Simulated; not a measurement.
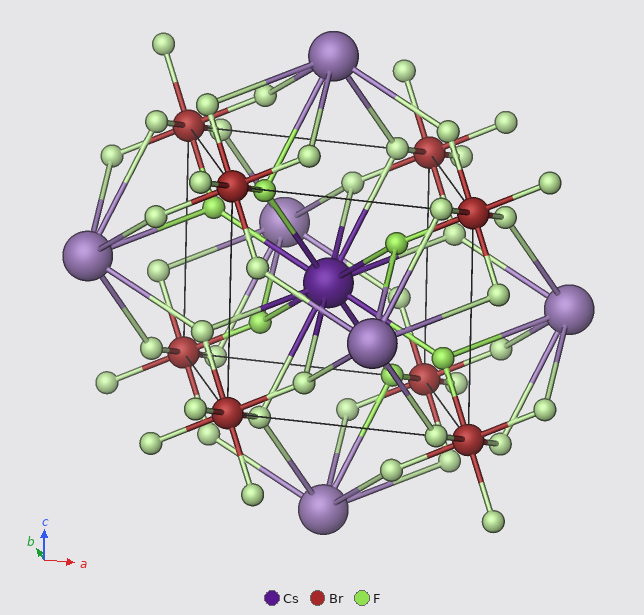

We look at a ball-and-stick model of the crystal slightly off an axis. Lines trace the edges of the simulation cell. Atoms of adjacent cells appear where they bond to atoms in the box, in fainter colours.

Here is the input:
```yaml
crystal:
  lattice:
    - [3.9370929801, 2.2730816919, 2.6652249328]
    - [-3.9370929801, 2.2730816919, 2.6652249328]
    - [0.0, -4.5461633838, 2.6652249328]
  atoms:
    - { symbol: Cs, position: [0.5, 0.5, 0.5] }
    - { symbol: Br, position: [0.0, 0.0, 0.0] }
    - { symbol: F, position: [0.0761976389, 0.810558223, 0.6995922193] }
    - { symbol: F, position: [0.6995922193, 0.0761976389, 0.810558223] }
    - { symbol: F, position: [0.810558223, 0.6995922193, 0.0761976389] }
    - { symbol: F, position: [0.9238023611, 0.189441777, 0.3004077807] }
    - { symbol: F, position: [0.3004077807, 0.9238023611, 0.189441777] }
    - { symbol: F, position: [0.189441777, 0.3004077807, 0.9238023611] }
kpoints:
  mp_grid: { grid: [4, 4, 4] }
hamiltonian:
  xc: r2scan
scf:
  occupations: { method: fixed }
dielectric: {}
```
Run as:
```sh
dft run input.yaml --threads 4 --pin off --max-ram 7372MiB --backend cpu --events-out ev --progress --plain --runs-dir out
```

Electronic-structure method: unnamed code, DFT, r2SCAN, plane waves, PAW. Parameters: wavefunction cutoff 500 eV, 4×4×4 k-mesh, no spin polarisation.

Metal or not?

Answer. An insulator at this level, with a gap of 4.33 eV, direct.

How large is ε∞?

Answer. ε∞ averages 2.4.

Provenance: a structure as deposited in the Crystallography Open Database. Earlier steps of the study may have refined or changed the cell and positions. It was run through an electronic-structure code as a DFT input.

Cost: the run behind this (8 atoms in its input) took 2.3 min of wall time on 4 threads of Intel Xeon Platinum 8259CL (Skylake/Cascade Lake), with a peak memory of 2 GiB. The host was shared, and the program was a development build.
